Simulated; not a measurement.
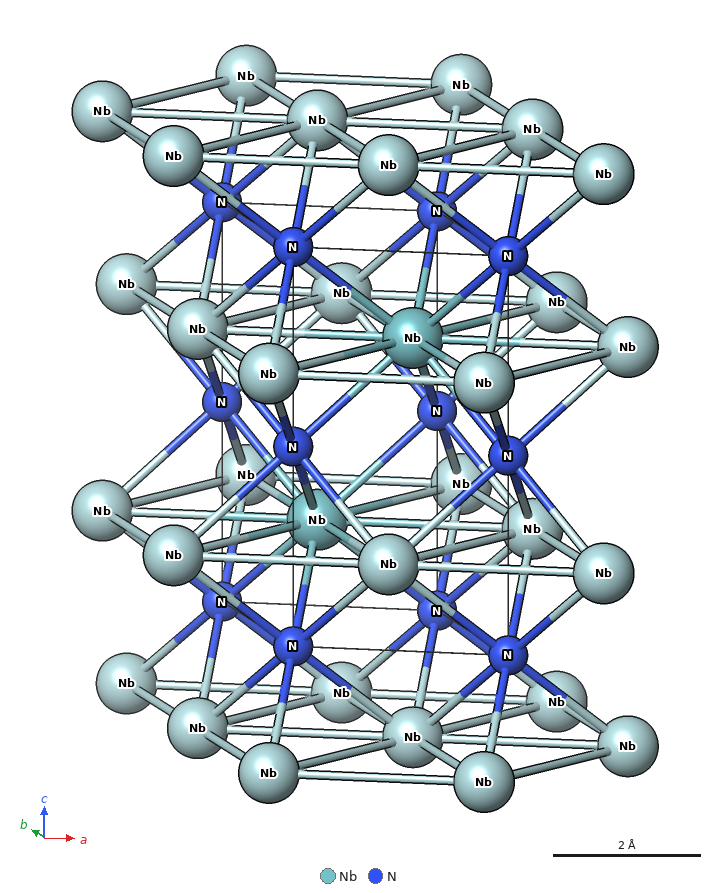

Structure drawing (ball-and-stick), viewed slightly off an axis. The lines enclose the simulation cell; boundary atoms appear with their images. Neighbours across the faces are drawn wherever a bond reaches them, in fainter colours.

```xyz
4
Lattice="2.9833 0.0000 0.0000 -1.4917 2.5836 0.0000 0.0000 0.0000 5.5687" Properties=species:S:1:pos:R:3 pbc="T T T"
Nb    0.0000    1.7224    1.3922
Nb    1.4917    0.8612    4.1766
N     0.0000    0.0000    0.0000
N     2.9833    0.0000    2.7844
```

Calculation details: DFT PBE, scalar-relativistic, plane waves, PAW; E_cut = 420 eV, the zone sampled with 18×18×8 points, Gaussian smearing of 0.1 eV, no spin polarisation.

> State the Bader charges by element.

Nb +1.60 e; N -1.60 e.

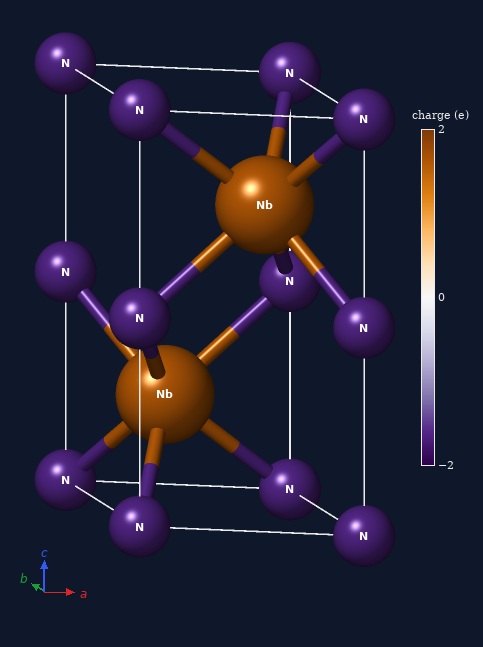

The atoms coloured by those charges.

The model was built from a structure as deposited in the Crystallography Open Database. Earlier steps of the study may have refined or changed the cell and positions. It went into a calculation with the program.

Timing: a run of the PBE single point behind this (4 atoms in its input) took 49 s of wall time on one thread of Arm Neoverse V2, with a peak memory of 0.57 GiB. Launch command: `dft run input.yaml --threads 1 --pin off --max-ram 2560MiB --backend cpu --events-out ev --progress --plain --runs-dir out`. The host was shared, and the program was a development build.
